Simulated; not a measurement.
**Two runs on Mo₁₂BTe₂₄**

System: Mo₁₂BTe₂₄ (defect cell, 37 atoms in the cell, total charge +1).
Method of the first run: DFT PBE, scalar-relativistic, plane waves, PAW, spin-polarised.

The structure derives from a Materials Project entry. Text and figures count atoms from 1; the logs count them from 0 in places.

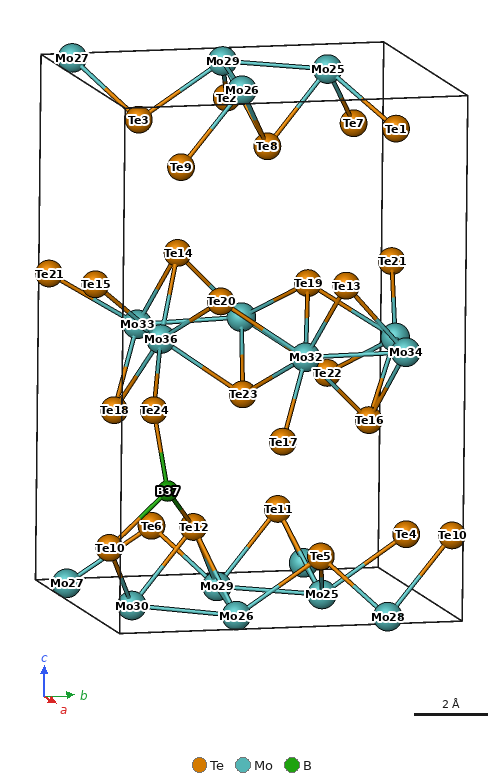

Fig. 1: The structure as given in the input (ball-and-stick view of the cell of the calculation, seen slightly off an axis; atoms are numbered from 1 in the order of the input). An atom can appear more than once, as a periodic image.

Input, the first run:
```yaml
crystal:
  lattice:
    - [-6.34645, 3.494216, 0.0]
    - [-6.346449, -6.988432, 0.0]
    - [-0.549025, 0.0, 14.856159]
  atoms:
    - { symbol: Te, position: [0.7108753093, 0.863002033, 0.9110473139] }
    - { symbol: Te, position: [0.0533850513, 0.5302984311, 0.9106706122] }
    - { symbol: Te, position: [0.384695739, 0.1922209979, 0.9106595549] }
    - { symbol: Te, position: [0.4364081135, 0.9730699677, 0.1083447516] }
    - { symbol: Te, position: [0.7690027309, 0.6424418701, 0.1079396528] }
    - { symbol: Te, position: [0.1128739, 0.3091294835, 0.1070167985] }
    - { symbol: Te, position: [0.2093649659, 0.8628061953, 0.869943301] }
    - { symbol: Te, position: [0.5517596602, 0.5272923899, 0.8690974417] }
    - { symbol: Te, position: [0.8787469214, 0.1950504107, 0.8707808423] }
    - { symbol: Te, position: [0.9435258547, 0.9818474927, 0.1578112811], spin: 0.2 }
    - { symbol: Te, position: [0.2686299936, 0.6385722905, 0.1472232826] }
    - { symbol: Te, position: [0.6111628226, 0.3084417677, 0.1558328001], spin: 0.2 }
    - { symbol: Te, position: [0.874643373, 0.6821981851, 0.6332283942] }
    - { symbol: Te, position: [0.1956566961, 0.3563286839, 0.6337871261] }
    - { symbol: Te, position: [0.5566414842, 0.0281633635, 0.618734032] }
    - { symbol: Te, position: [0.6357944056, 0.8110800096, 0.3497969706] }
    - { symbol: Te, position: [0.9595011234, 0.4807429087, 0.3498257241] }
    - { symbol: Te, position: [0.2870941312, 0.1536219686, 0.3485798781] }
    - { symbol: Te, position: [0.381948418, 0.6918807577, 0.5874303296] }
    - { symbol: Te, position: [0.7019765963, 0.3590170991, 0.593251354] }
    - { symbol: Te, position: [0.0528503131, 0.0171820014, 0.5879141376] }
    - { symbol: Te, position: [0.1353008227, 0.8118134739, 0.3883719161] }
    - { symbol: Te, position: [0.4541989183, 0.4871436311, 0.3878849004] }
    - { symbol: Te, position: [0.7812809941, 0.1471450265, 0.3991355475], spin: 0.2 }
    - { symbol: Mo, position: [0.4411153822, 0.7278123672, 0.9999767408] }
    - { symbol: Mo, position: [0.7831627629, 0.3941810352, 1.0026565357] }
    - { symbol: Mo, position: [0.1065835326, 0.0649398176, 1.0026268838] }
    - { symbol: Mo, position: [0.0335536876, 0.7741280403, 0.0173206847] }
    - { symbol: Mo, position: [0.3778047071, 0.4365951475, 0.0157344083] }
    - { symbol: Mo, position: [0.708694665, 0.1071175829, 0.0210736466] }
    - { symbol: Mo, position: [0.3894010573, 0.9465671603, 0.4786240559] }
    - { symbol: Mo, position: [0.7225767801, 0.6031547469, 0.4831891634] }
    - { symbol: Mo, position: [0.0421374595, 0.2790654494, 0.4839998163] }
    - { symbol: Mo, position: [0.813646961, 0.8729481256, 0.4956982448] }
    - { symbol: Mo, position: [0.1214610849, 0.5630898846, 0.4990374548] }
    - { symbol: Mo, position: [0.4272592041, 0.2525790406, 0.4959540708] }
    - { symbol: B, position: [0.8367167733, 0.1764309138, 0.2504490685], spin: 0.2 }
magnetization:
  spin_polarized: true
total_charge: 1
basis:
  ecutwfc: 420
  fft_grid_basis: typed
kpoints:
  mp_grid: { grid: [2, 1, 1] }
hamiltonian:
  xc: pbe
  pseudopotentials: { kind: paw }
scf:
  occupations: { method: gaussian, width: 0.05 }
output:
  forces: true
  stress: false
  eigenvalues: true
  bader: true
  write_density: true
  volumetric_format: npy
  populations: true
```

Command:
```bash
dft run input.yaml --threads 8 --pin off --max-ram 16384MiB --backend cpu --events-out ev --progress --plain --runs-dir out
```

Hardware: 8 threads of Arm Neoverse V2, 24 GiB of memory available, shared host.

Output, shortened to warnings, some set-up lines, iterations and results (the first run):
```
Basis set: ecut = 420 eV, 19287 PW (Γ), exchange–correlation on 100×128×200 points (8 copies of the dense FFT grid, shifted against one another)
Symmetry: 1 space group operations
k-points: 2
Initial density: superposition of atomic densities (chi_scale 0.1, normalization cell)
[...]
SCF iter   1: F=—  HF=-227170.924184 eV  |F-HF|=—  |Δ(HF+E_count)|=         —  Δρ=2.22e-2 (↑2.22e-2 ↓2.22e-2)  dr2=2.64e1  dr2_m=1.38e-2  M=0.115 μB ∫|m|=0.173 μB  β_m=0.30  …
SCF iter   2: F=—  HF=-227167.308195 eV  |F-HF|=—  |Δ(HF+E_count)|=    3.62e0  Δρ=1.41e-2 (↑1.40e-2 ↓1.41e-2)  dr2=1.33e1  dr2_m=7.17e-3  M=0.166 μB ∫|m|=0.210 μB  β_m=0.50  …
SCF iter   3: F=—  HF=-227165.676080 eV  |F-HF|=—  |Δ(HF+E_count)|=    1.63e0  Δρ=7.15e-3 (↑7.13e-3 ↓7.15e-3)  dr2=6.41e0  dr2_m=1.36e-3  M=0.159 μB ∫|m|=0.189 μB  β_m=0.75  …
SCF iter   4: F=—  HF=-227165.212712 eV  |F-HF|=—  |Δ(HF+E_count)|=   4.63e-1  Δρ=6.70e-3 (↑6.62e-3 ↓6.70e-3)  dr2=5.93e0  dr2_m=2.37e-4  M=0.080 μB ∫|m|=0.117 μB  β_m=0.61  …
SCF iter   5: F=—  HF=-227164.723973 eV  |F-HF|=—  |Δ(HF+E_count)|=   4.89e-1  Δρ=1.54e-3 (↑1.54e-3 ↓1.51e-3)  dr2=5.76e-1  dr2_m=8.22e-5  M=0.142 μB ∫|m|=0.170 μB  β_m=0.76  …
[... 20 lines ...]
SCF iter  26: F=—  HF=-227164.698995 eV  |F-HF|=—  |Δ(HF+E_count)|=   1.23e-7  Δρ=2.39e-6 (↑1.87e-6 ↓2.39e-6)  dr2=4.88e-7  dr2_m=2.03e-8  M=0.551 μB ∫|m|=0.666 μB  β_m=0.75  …
SCF iter  27: F=—  HF=-227164.698995 eV  |F-HF|=—  |Δ(HF+E_count)|=   7.90e-8  Δρ=1.61e-6 (↑1.54e-6 ↓1.61e-6)  dr2=2.59e-7  dr2_m=7.09e-9  M=0.552 μB ∫|m|=0.667 μB  β_m=0.79  …
SCF iter  28: F=—  HF=-227164.698995 eV  |F-HF|=—  |Δ(HF+E_count)|=   1.94e-8  Δρ=9.63e-7 (↑9.63e-7 ↓8.90e-7)  dr2=1.21e-7  dr2_m=1.62e-9  M=0.552 μB ∫|m|=0.667 μB  β_m=0.78  …
SCF iter  29: F=-227164.698995 eV  HF=-227164.698995 eV  |F-HF|=6.53e-8  |Δ(HF+E_count)|=   2.47e-9  Δρ=5.89e-7 (↑5.82e-7 ↓5.89e-7)  dr2=7.28e-8  dr2_m=4.39e-10  M=0.552 μB …
SCF 1 converged in 29 iterations: F = -227164.698995 eV  dr2 = 7.28e-8
SCF converged after 29 iterations
Magnetization: 0.5523 μB (277.2762 up, 276.7238 down)
Absolute magnetization: 0.6736 μB (∫|ρ↑−ρ↓|, with the PAW one-centre terms)
Spin contamination: 0.0327 ħ² per cell (⟨S²⟩ above its minimum at these occupations)
Per-site moments (μB) at R_I (Å): [(0.0008410968571040803, 1.161504410935158), (-0.0012941244414105377, 1.1554212277683897), (0.007302333145238945, 1.158304250175539), (0.001477636916502005, 1.1730125486252763), (0.0008549596512905176, 1.1585573958696351), (0.027688905703279323, 1.151670102364222), …
Free energy (F): -227164.698995 eV
Harris-Foulkes:  -227164.698995 eV  (|F-HF|=6.53e-8)
Internal energy: -227164.674445 eV  (E = F + TS)
E sigma→0 (E₀):  -227164.686720 eV
Entropy (-TS):   -0.024549 eV (-0.663 meV/atom)
Fermi energy:    11.079134 eV
--- Per-component energies (eV) ---
  E_band       = -7656.849125
  E_kinetic    = 9656.178644
  E_local      = -53933.465647  (includes V_loc(G=0)·N_el)
  E_nonlocal   = -5709.749445
  E_hartree    = 29230.661500
  E_xc         = -5204.369556
  E_vxc        = -5269.780788  (∫ρ·V_xc dr)
  E_paw        = -150398.463575  (= ΣΔE_a)
  E_vpaw       = -10861.329843  (= ΣTr[D̂ρ^β])
  E_aug_tail   = -0.003891  (compensation charges beyond the density's cutoff)
  E_ewald      = -50805.462475
  E_smearing   = -0.024549  (= −TS)
[...]
```

The second run used a changed input.

The two runs side by side:

| quantity | the first run | the second run |
| --- | --- | --- |
| outcome | converged | converged |
| free energy per atom (eV) | −6139.5865 | −6139.2858 |
| energy per atom, smearing taken to zero (eV) | −6139.5861 | −6139.2858 |
| gap on the mesh (eV) | 0.00 | 0.00 |
| net moment of the cell (μB) | 0.55 | 0.00 |
| absolute moment of the cell (μB) | 0.67 | 0.00 |
| largest force (eV/Å) | 0.265 | 0.029 |
| SCF iterations | 29 | 18 |
| irreducible k-points | 2 | 2 |
| plane waves at Γ | 19287 | 19287 |
| wall time (shared host) | 88 s | 72 s |

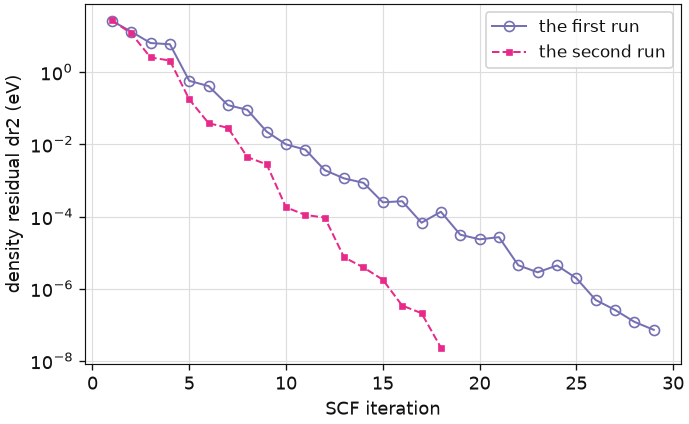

Fig. 2: Convergence of the two runs: density residual dr2 against the SCF iteration. The first run takes 29 iterations in all, and the second run takes 18.

Which change of the input explains these differences?

The change (lines with − go, lines with + come):
```diff
-total_charge: 1
```

The total energies belong to different systems, so their difference says nothing on which is more stable or more accurate. The net moment of the cell goes from 0.55 to 0.00 μB. The largest force goes from 0.265 to 0.029 eV/Å. A charged cell is computed with a uniform neutralising background, so its energy and pressure depend on the cell and aren't those of a real crystal. The SCF takes 18 iterations against 29.

Output, shortened to warnings, some set-up lines, iterations and results (the second run):
```
WARN: the starting moments were not kept: the SCF closed with an absolute magnetisation of 1.1e-4 μB, where they sum to 0.8 μB in size (4 sites). That is at most 0.1 of that sum. Measured as dr2_m measures the in/out step, that magnetisation stands 5.0e-10 eV from none, at or under the dr2_threshold of 1.0e-7 eV: it is no larger than a step whose dr2_m would equal this threshold. The system may …
Basis set: ecut = 420 eV, 19287 PW (Γ), exchange–correlation on 100×128×200 points (8 copies of the dense FFT grid, shifted against one another)
Symmetry: 1 space group operations
k-points: 2
Initial density: superposition of atomic densities (chi_scale 0.1, normalization cell)
[...]
SCF iter   1: F=—  HF=-227159.909251 eV  |F-HF|=—  |Δ(HF+E_count)|=         —  Δρ=2.35e-2 (↑2.35e-2 ↓2.34e-2)  dr2=2.72e1  dr2_m=1.51e-2  M=0.000 μB ∫|m|=0.139 μB  β_m=0.30  …
SCF iter   2: F=—  HF=-227156.013160 eV  |F-HF|=—  |Δ(HF+E_count)|=    3.90e0  Δρ=1.42e-2 (↑1.42e-2 ↓1.42e-2)  dr2=1.19e1  dr2_m=7.87e-3  M=0.000 μB ∫|m|=0.110 μB  β_m=0.47  …
SCF iter   3: F=—  HF=-227153.940710 eV  |F-HF|=—  |Δ(HF+E_count)|=    2.07e0  Δρ=6.95e-3 (↑6.88e-3 ↓6.95e-3)  dr2=2.55e0  dr2_m=1.51e-3  M=0.000 μB ∫|m|=0.061 μB  β_m=0.63  …
SCF iter   4: F=—  HF=-227153.715098 eV  |F-HF|=—  |Δ(HF+E_count)|=   2.26e-1  Δρ=4.31e-3 (↑4.30e-3 ↓4.31e-3)  dr2=2.10e0  dr2_m=2.31e-5  M=0.000 μB ∫|m|=0.020 μB  β_m=0.51  …
SCF iter   5: F=—  HF=-227153.571562 eV  |F-HF|=—  |Δ(HF+E_count)|=   1.44e-1  Δρ=1.50e-3 (↑1.50e-3 ↓1.49e-3)  dr2=1.76e-1  dr2_m=1.24e-5  M=0.000 μB ∫|m|=0.017 μB  β_m=0.60  …
[... 9 lines ...]
SCF iter  15: F=—  HF=-227153.575527 eV  |F-HF|=—  |Δ(HF+E_count)|=   1.04e-6  Δρ=4.28e-6 (↑4.28e-6 ↓4.16e-6)  dr2=1.78e-6  dr2_m=1.93e-9  M=0.000 μB ∫|m|=0.000 μB  β_m=0.53  …
SCF iter  16: F=—  HF=-227153.575528 eV  |F-HF|=—  |Δ(HF+E_count)|=   4.06e-7  Δρ=1.92e-6 (↑1.92e-6 ↓1.86e-6)  dr2=3.42e-7  dr2_m=9.28e-10  M=0.000 μB ∫|m|=0.000 μB  β_m=0.58 …
SCF iter  17: F=—  HF=-227153.575528 eV  |F-HF|=—  |Δ(HF+E_count)|=   1.76e-7  Δρ=1.36e-6 (↑1.34e-6 ↓1.36e-6)  dr2=2.11e-7  dr2_m=3.30e-10  M=0.000 μB ∫|m|=0.000 μB  β_m=0.49 …
SCF iter  18: F=-227153.575528 eV  HF=-227153.575528 eV  |F-HF|=4.66e-9  |Δ(HF+E_count)|=   2.44e-8  Δρ=5.59e-7 (↑5.23e-7 ↓5.59e-7)  dr2=2.35e-8  dr2_m=1.46e-10  M=0.000 μB …
SCF 1 converged in 18 iterations: F = -227153.575528 eV  dr2 = 2.35e-8
WARN: the starting moments were not kept: the SCF closed with an absolute magnetisation of 1.1e-4 μB, where they sum to 0.8 μB in size (4 sites). That is at most 0.1 of that sum. Measured as dr2_m measures the in/out step, that magnetisation stands 5.0e-10 eV from none, at or under the …
SCF converged after 18 iterations
Magnetization: 0.0000 μB (277.5000 up, 277.5000 down)
Absolute magnetization: 0.0001 μB (∫|ρ↑−ρ↓|, with the PAW one-centre terms)
Spin contamination: 0.0000 ħ² per cell (⟨S²⟩ above its minimum at these occupations)
[...]
```

For both runs: The k-point mesh may be coarse for a cell of this size, so the results may not be converged. For the first run: The cell is charged and computed with a neutralising background, so its energy and pressure depend on the cell and aren't those of a real crystal. For the second run: Warnings: starting moments were lost or changed.
